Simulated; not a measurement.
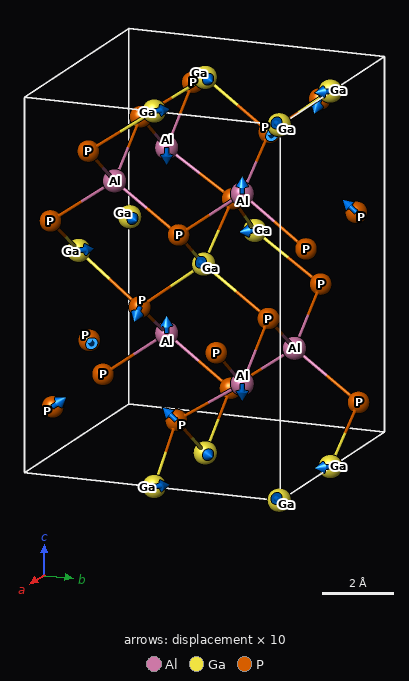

A relaxation of a defect cell of composition Al₃Ga₄P₈ (cell charge −2). The starting structure is drawn; blue arrows show the displacements, 10 times their true length.

Style: ball-and-stick. Shown: the conventional cell (2 times the calculation's cell), slightly off an axis. Lengths and directions refer to the drawn axes.

Case: Al vacancy (site c), charge -2, atoms relaxed at the host's cell.

The calculation used DFT PBE, scalar-relativistic, plane waves, PAW.

Input file:
```yaml
crystal:
  lattice:
    - [3.896075143, 3.896075143, -5.5019999376]
    - [-3.896075143, 3.896075143, 5.5019999376]
    - [3.896075143, -3.896075143, 5.5019999376]
  atoms:
    - { symbol: Al, position: [0.5, 0.0, 0.0] }
    - { symbol: Al, position: [0.0, 0.0029671206, 0.5029671206] }
    - { symbol: Al, position: [0.0, 0.4970328794, -0.0029671206] }
    - { symbol: Ga, position: [0.0, 0.4947300852, 0.5052699148] }
    - { symbol: Ga, position: [0.0, 0.0052699148, -0.0052699148] }
    - { symbol: Ga, position: [0.5105398295, 0.0052699148, 0.5052699148] }
    - { symbol: Ga, position: [0.4894601705, 0.4947300852, -0.0052699148] }
    - { symbol: P, position: [0.7420076131, 0.3802696243, 0.6222772374], spin: 0.25 }
    - { symbol: P, position: [0.7506872327, 0.8747327841, 0.1254200168] }
    - { symbol: P, position: [0.2493127673, 0.8747327841, 0.6240455514] }
    - { symbol: P, position: [0.2579923869, 0.3802696243, 0.1382620111], spin: 0.25 }
    - { symbol: P, position: [0.2579923869, 0.3777227626, 0.6197303757], spin: 0.25 }
    - { symbol: P, position: [0.2493127673, 0.8745799832, 0.1252672159] }
    - { symbol: P, position: [0.7420076131, 0.8617379889, 0.6197303757], spin: 0.25 }
    - { symbol: P, position: [0.7506872327, 0.3759544486, 0.1252672159] }
  host:
    lattice:
      - [3.896075143, 0.0, 0.0]
      - [0.0, 3.896075143, 0.0]
      - [0.0, 0.0, 5.5019999376]
    atoms:
      - { symbol: Al, position: [0.5, 0.5, 0.5] }
      - { symbol: Ga, position: [0.0, 0.0, 0.0] }
      - { symbol: P, position: [0.0, 0.5, 0.2511565549] }
      - { symbol: P, position: [0.5, 0.0, 0.7488434451] }
total_charge: -2
basis:
  ecutwfc: 420
  xc_grid: 2
kpoints:
  mp_grid: { grid: [3, 3, 3], shift: [0.0, 0.0, 0.0] }
hamiltonian:
  xc: pbe
scf:
  occupations: { method: gaussian, width: 0.01 }
output:
  forces: true
  stress: false
  eigenvalues: true
  populations: true
  charged_corrections:
    defect_position: [0.5, 0.5, 0.5]
    epsilon: [[11.5754, 0.0, 0.0], [0.0, 11.5754, 0.0], [0.0, 0.0, 11.6347]]
  write_density: true
  write_potential: true
  elf: true
  volumetric_format: npy
magnetization:
  spin_polarized: true
relax:
  adjacent_minimum: "off"
  f_tol: 0.025
  max_steps: 45
```

Run as
```bash
dft run input.yaml --threads 4 --pin off --max-ram 10240MiB --backend cpu --events-out ev --progress --plain --runs-dir out
```

**What did the optimiser do to the structure, and how much energy did it gain?**

Over 2 geometry steps the energy falls by 0.117 eV per cell of the calculation. Largest force component: 0.59 eV/Å at the start, 0.021 eV/Å at the end. The largest moves, 0.058 Å, are those of P8, P11, P12 and P14. P14 goes along [2 0 −1]. Largest moves by element: P 0.058 Å, Al 0.055 Å, Ga 0.051 Å. The cell stays as it was. Among the contacts that change: Ga4–P10 2.417 → 2.448 Å, Al2–P10 2.401 → 2.429 Å, Al2–P12 2.386 → 2.377 Å, Al1–P10 2.391 → 2.396 Å. Bond angles that change, for instance: P8–Al3–P11 114.8° → 119.7°, P11–Ga7–P12 115.4° → 120.0°, Ga5–P14–Ga6 106.0° → 103.3°. The run took 66 s on 4 threads of Intel(R) Xeon(R) Processor @ 2.50GHz (Skylake/Cascade Lake), on a shared host, peak memory 0.97 GiB.

Limits of the set-up: the periodic images lie only 7.8 Å apart, so the values are limited by the cell's size; the cell is charged, on a uniform background, and energies carry no finite-size correction.
